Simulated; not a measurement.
**Geometry relaxation, with input and output: W$_{17}$S$_{32}$ (part 5 of 5)**

W$_{17}$S$_{32}$ (defect cell, 49 atoms in the cell); DFT PBE, scalar-relativistic, plane waves, PAW, no spin polarisation; cutoff 420 eV, 2×2×2 k-mesh, Gaussian smearing of 0.01 eV. The structure derives from a Materials Project entry. It belongs to a series of runs on one base structure; here: W interstitial, charge +0, atoms relaxed at the host's cell.

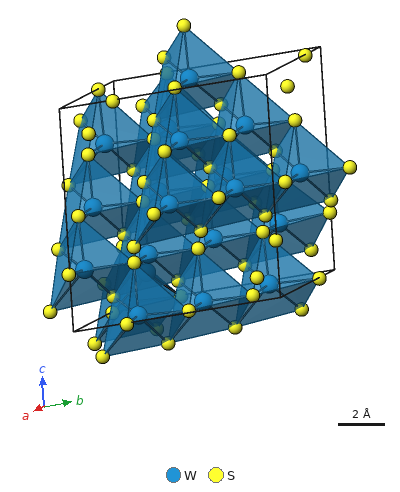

Fig. 1: The geometry at step 11 of the log (polyhedral view of the cell of the calculation, seen slightly off an axis; polyhedra are completed across the faces of the cell).

Input file
```yaml
crystal:
  lattice:
    - [0.0, 7.3617871012, -7.4744493329]
    - [6.3754946469, -3.6808935506, -7.4744493329]
    - [-6.3754946469, -3.6808935506, -7.4744493329]
  atoms:
    - { symbol: W, position: [0.9993225508, 0.2493225508, 0.7493225508] }
    - { symbol: W, position: [0.2493225508, 0.9993225508, 0.7493225508] }
    - { symbol: W, position: [0.4993225508, 0.7493225508, 0.7493225508] }
    - { symbol: W, position: [0.9993225508, 0.4993225508, 0.4993225508] }
    - { symbol: W, position: [0.7493225508, 0.4993225508, 0.7493225508] }
    - { symbol: W, position: [0.2493225508, 0.2493225508, 0.4993225508] }
    - { symbol: W, position: [0.4993225508, 0.9993225508, 0.4993225508] }
    - { symbol: W, position: [0.9993225508, 0.7493225508, 0.2493225508] }
    - { symbol: W, position: [0.7493225508, 0.7493225508, 0.4993225508] }
    - { symbol: W, position: [0.2493225508, 0.4993225508, 0.2493225508] }
    - { symbol: W, position: [0.4993225508, 0.2493225508, 0.2493225508] }
    - { symbol: W, position: [0.9993225508, 0.9993225508, 0.9993225508] }
    - { symbol: W, position: [0.7493225508, 0.9993225508, 0.2493225508] }
    - { symbol: W, position: [0.2493225508, 0.7493225508, 0.9993225508] }
    - { symbol: W, position: [0.4993225508, 0.4993225508, 0.9993225508] }
    - { symbol: W, position: [0.7493225508, 0.2493225508, 0.9993225508] }
    - { symbol: S, position: [0.5959257293, 0.8459257293, 0.3459257293] }
    - { symbol: S, position: [0.8459257293, 0.5959257293, 0.3459257293] }
    - { symbol: S, position: [0.0959257293, 0.3459257293, 0.3459257293] }
    - { symbol: S, position: [0.5959257293, 0.0959257293, 0.0959257293] }
    - { symbol: S, position: [0.3459257293, 0.0959257293, 0.3459257293] }
    - { symbol: S, position: [0.8459257293, 0.8459257293, 0.0959257293] }
    - { symbol: S, position: [0.0959257293, 0.5959257293, 0.0959257293] }
    - { symbol: S, position: [0.5959257293, 0.3459257293, 0.8459257293] }
    - { symbol: S, position: [0.3459257293, 0.3459257293, 0.0959257293] }
    - { symbol: S, position: [0.8459257293, 0.0959257293, 0.8459257293] }
    - { symbol: S, position: [0.0959257293, 0.8459257293, 0.8459257293] }
    - { symbol: S, position: [0.5959257293, 0.5959257293, 0.5959257293] }
    - { symbol: S, position: [0.3459257293, 0.5959257293, 0.8459257293] }
    - { symbol: S, position: [0.8459257293, 0.3459257293, 0.5959257293] }
    - { symbol: S, position: [0.0959257293, 0.0959257293, 0.5959257293] }
    - { symbol: S, position: [0.3459257293, 0.8459257293, 0.5959257293] }
    - { symbol: S, position: [0.7360517199, 0.9860517199, 0.4860517199] }
    - { symbol: S, position: [0.9860517199, 0.7360517199, 0.4860517199] }
    - { symbol: S, position: [0.2360517199, 0.4860517199, 0.4860517199] }
    - { symbol: S, position: [0.7360517199, 0.2360517199, 0.2360517199] }
    - { symbol: S, position: [0.4860517199, 0.2360517199, 0.4860517199] }
    - { symbol: S, position: [0.9860517199, 0.9860517199, 0.2360517199] }
    - { symbol: S, position: [0.2360517199, 0.7360517199, 0.2360517199] }
    - { symbol: S, position: [0.7360517199, 0.4860517199, 0.9860517199] }
    - { symbol: S, position: [0.4860517199, 0.4860517199, 0.2360517199] }
    - { symbol: S, position: [0.9860517199, 0.2360517199, 0.9860517199] }
    - { symbol: S, position: [0.2360517199, 0.9860517199, 0.9860517199] }
    - { symbol: S, position: [0.7360517199, 0.7360517199, 0.7360517199] }
    - { symbol: S, position: [0.4860517199, 0.7360517199, 0.9860517199] }
    - { symbol: S, position: [0.9860517199, 0.4860517199, 0.7360517199] }
    - { symbol: S, position: [0.2360517199, 0.2360517199, 0.7360517199] }
    - { symbol: S, position: [0.4860517199, 0.9860517199, 0.7360517199] }
    - { symbol: W, position: [0.1640625, 0.1640625, 0.171875] }
  host:
    lattice:
      - [1.5938736617, 0.9202233877, 7.4744493329]
      - [-1.5938736617, 0.9202233877, 7.4744493329]
      - [0.0, -1.8404467753, 7.4744493329]
    atoms:
      - { symbol: W, position: [0.0006774492, 0.0006774492, 0.0006774492] }
      - { symbol: S, position: [0.4040742707, 0.4040742707, 0.4040742707] }
      - { symbol: S, position: [0.2639482801, 0.2639482801, 0.2639482801] }
basis:
  ecutwfc: 420
  xc_grid: 2
kpoints:
  mp_grid: { grid: [2, 2, 2], shift: [0.5, 0.5, 0.5] }
hamiltonian:
  xc: pbe
scf:
  occupations: { method: gaussian, width: 0.01 }
output:
  forces: true
  stress: false
  eigenvalues: true
  charged_corrections:
    defect_position: [0.1640625, 0.1640625, 0.171875]
    epsilon: [[11.5894, 0.0, 0.0], [0.0, 11.5894, 0.0], [0.0, 0.0, 3.2072]]
  write_density: true
  write_potential: true
  elf: true
  volumetric_format: npy
relax:
  adjacent_minimum: "off"
  f_tol: 0.025
  max_steps: 45
```

Launch command:
```bash
dft run input.yaml --threads 4 --pin off --max-ram 10240MiB --backend cpu --events-out ev --progress --plain --runs-dir out
```

Results in brief

| quantity | value |
| --- | --- |
| outcome | converged |
| electrons treated | 430 |
| free energy | −205441.5092 eV |
| Fermi energy | 9.494 eV |
| gap on the k-point mesh | 0.31 eV |
| final volume | 1052.44 Å³ |
| largest force (length of the vector) at the end | 0.007 eV/Å |
| hardware | 4 threads of AMD EPYC (Zen 5), 32 GiB of memory available, shared host |
| wall time | 3 min (CPU time 12 min) |
| peak memory | 3.9 GiB |

Notes

Spin–orbit coupling is left out, which matters for W.
